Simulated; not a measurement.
Take the following structure.

```xyz
6
Lattice="3.2985 0.0000 0.0000 -1.6492 2.8565 0.0000 0.0000 0.0000 13.2131" Properties=species:S:1:pos:R:3 pbc="T T T"
W     1.6492    0.9522    9.9098
W     0.0000    1.9044    3.3033
Se    0.0000    1.9044   11.5918
Se    1.6492    0.9522    4.9852
Se    0.0000    1.9044    8.2279
Se    1.6492    0.9522    1.6213
```

Q: What crystal do these data define?

A: Formula: WSe2. Symmetry: P6_3/mmc (No. 194), primitive hexagonal lattice. The arrangement is known as 2H molybdenite (MoS₂) type. The cell comprises 2 formula units: 2 W, 4 Se. The polyhedra are WSe6 trigonal prisms; they share edges. W is linked to six Se in a trigonal prismatic arrangement at 2.54 Å. Each Se atom is coordinated by three W in a trigonal pyramidal arrangement at 2.54 Å. Some metal-metal contacts may not be counted. The contacts within bonding distance build WSe2 layers parallel to (001).

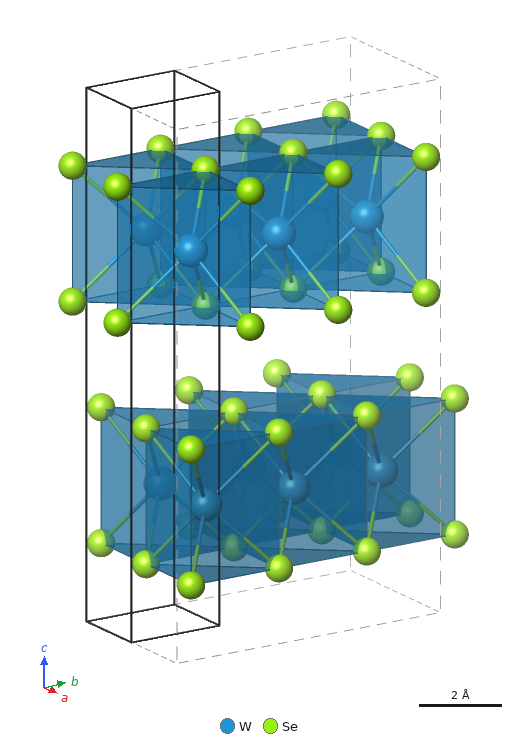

Structure drawing (polyhedral), viewed slightly off an axis. A 2×3×1 array of cells is drawn; the conventional unit cell has the solid edges. A few atoms beyond the faces are included. Colours: tungsten blue, selenium green.

The structure comes from a structure listed in the Materials Project. It was relaxed with DFT PBE, scalar-relativistic, plane waves, PAW under a constraint or pressure on the cell, so some stress remains.

Run time: the run behind this (6 atoms in its input) took 2.1 min on one thread of Arm Neoverse V1, with a peak memory of 0.53 GiB. Command: `dft run input.yaml --threads 1 --pin off --max-ram 2560MiB --backend cpu --events-out ev --progress --plain --runs-dir out`. The host was shared, so the time is rough. The program was a development build.
